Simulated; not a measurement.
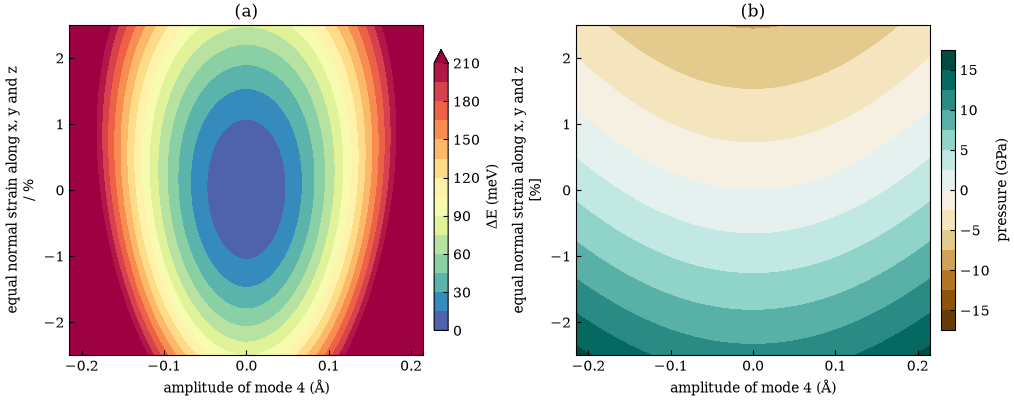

YRh (Pm-3m, No. 221; 2 atoms in the cell). The energy is mapped over a normal mode and a strain (zone-centre modes of the 2-atom cell of this scan) (x, y and z along the cube axes). The first coordinate is: amplitude of mode 4 (146 cm⁻¹), largest displacement in the unstrained cell; the second: equal normal strain along x, y and z. Nothing is relaxed (the pattern is fixed in fractional coordinates). The grid has 7 × 7 points; 28 points were computed and 21 follow by symmetry. Points are written as (first, second). Energies are in meV per cell, from the lowest grid point. Computed with an electronic-structure code, DFT PBEsol, scalar-relativistic, plane waves, PAW. Settings: cutoff 420 eV, k-mesh 14×14×14, gaussian smearing 0.15 eV, no spin polarisation.

Panel (a) is the energy; panel (b) is the computed pressure, in GPa.

The picture shows filled contours, one colour for all values above the top of the scale. Between grid points the surface is interpolated.

**How does the pressure vary over the map, and what is it at the lowest grid point?**

It runs from −7.7 GPa at (0.000 Å, 2.50 %) to 15.8 GPa at (−0.215 Å, −2.50 %). At the lowest grid point, (0.000 Å, 0.00 %), it is 0.0 GPa.

Timing: the run behind this (2 atoms in its input) took 7.1 min on one thread of Intel Xeon Platinum 8175M (Skylake/Cascade Lake). Launch command: `dft run input.yaml --threads 1 --pin off --max-ram 2048MiB --backend cpu --events-out ev --progress --plain --runs-dir out`. The host was shared, so the time is rough. The program was a development build.
